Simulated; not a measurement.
Consider Si8SO15 (cell with a defect).

The calculation's input:

```
crystal:
  lattice:
    - [5.0262964608, -5.0262964608, 0.0]
    - [-5.0262964608, -5.0262964608, 0.0]
    - [0.0, 0.0, -7.3717295607]
  atoms:
    - { symbol: Si, position: [0.5, 0.5, 0.0] }
    - { symbol: Si, position: [0.0, 0.5, 0.5] }
    - { symbol: Si, position: [0.0, 1.0, 1.0] }
    - { symbol: Si, position: [0.5, 1.0, 0.5] }
    - { symbol: Si, position: [0.75, 0.25, 0.25] }
    - { symbol: Si, position: [0.25, 0.25, 0.75] }
    - { symbol: Si, position: [0.25, 0.75, 0.25] }
    - { symbol: Si, position: [0.75, 0.75, 0.75] }
    - { symbol: S, position: [0.9212397464, 0.3287602536, 0.375] }
    - { symbol: O, position: [0.4212397464, 0.3287602536, 0.875] }
    - { symbol: O, position: [0.4212397464, 0.8287602536, 0.375] }
    - { symbol: O, position: [0.9212397464, 0.8287602536, 0.875] }
    - { symbol: O, position: [0.8287602536, 0.0787602536, 0.125] }
    - { symbol: O, position: [0.3287602536, 0.0787602536, 0.625] }
    - { symbol: O, position: [0.3287602536, 0.5787602536, 0.125] }
    - { symbol: O, position: [0.8287602536, 0.5787602536, 0.625] }
    - { symbol: O, position: [0.6712397464, 0.4212397464, 0.125] }
    - { symbol: O, position: [0.1712397464, 0.4212397464, 0.625] }
    - { symbol: O, position: [0.1712397464, 0.9212397464, 0.125] }
    - { symbol: O, position: [0.6712397464, 0.9212397464, 0.625] }
    - { symbol: O, position: [0.5787602536, 0.1712397464, 0.375] }
    - { symbol: O, position: [0.0787602536, 0.1712397464, 0.875] }
    - { symbol: O, position: [0.0787602536, 0.6712397464, 0.375] }
    - { symbol: O, position: [0.5787602536, 0.6712397464, 0.875] }
  host:
    lattice:
      - [-2.5131482304, 2.5131482304, 3.6858647803]
      - [2.5131482304, -2.5131482304, 3.6858647803]
      - [2.5131482304, 2.5131482304, -3.6858647803]
    atoms:
      - { symbol: Si, position: [0.0, 0.0, 0.0] }
      - { symbol: Si, position: [0.75, 0.25, 0.5] }
      - { symbol: O, position: [0.375, 0.2174794929, 0.3424794929] }
      - { symbol: O, position: [0.9674794929, 0.625, 0.8424794929] }
      - { symbol: O, position: [0.7825205071, 0.125, 0.1575205071] }
      - { symbol: O, position: [0.875, 0.0325205071, 0.6575205071] }
basis:
  ecutwfc: 420
  xc_grid: 2
kpoints:
  mp_grid: { grid: [2, 2, 2], shift: [0.5, 0.5, 0.5] }
hamiltonian:
  xc: pbe
scf:
  occupations: { method: gaussian, width: 0.02 }
output:
  forces: true
  stress: false
  eigenvalues: true
  charged_corrections:
    defect_position: [0.92123975, 0.32876025, 0.375]
    epsilon: [[3.8795, 0.0, 0.0], [0.0, 3.8795, 0.0], [0.0, 0.0, 4.0911]]
  write_density: true
  write_potential: true
  elf: true
  volumetric_format: npy
relax:
  adjacent_minimum: "off"
  f_tol: 0.03
  max_steps: 40
```

Command:

```sh
dft run input.yaml --threads 8 --pin off --max-ram 16384MiB --backend cpu --events-out ev --progress --plain --runs-dir out
```

The fields are those of the relaxed geometry.

All numbers below come from DFT PBE, scalar-relativistic, plane waves, PAW.

Predict the valence pseudo-density and electron localisation function between the atoms.

Answer. Si–O (1.62 Å): ρ is about 1.2 e/Å³ halfway; the ELF peaks at about 0.85 between the atoms: a shared but strongly polarised pair.

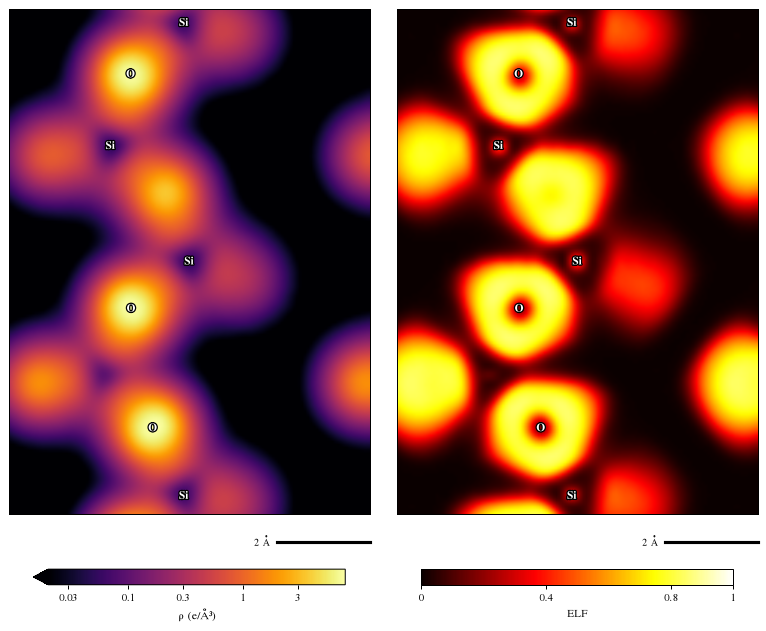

Computed valence pseudo-density and electron localisation function on the (011) plane of the calculation cell, in this order. Atoms just off the plane (Si, 0.3 Å away and O, 0.5 Å away) can leave unmarked features too.

In a PAW calculation such maps are meaningful between the atoms, not at the nuclei.

The PBE relaxation behind this (24 atoms in its input) took 21 s on 8 threads of Arm Neoverse V1, with a peak memory of 0.8 GiB. The machine was shared, and the program was a development build.
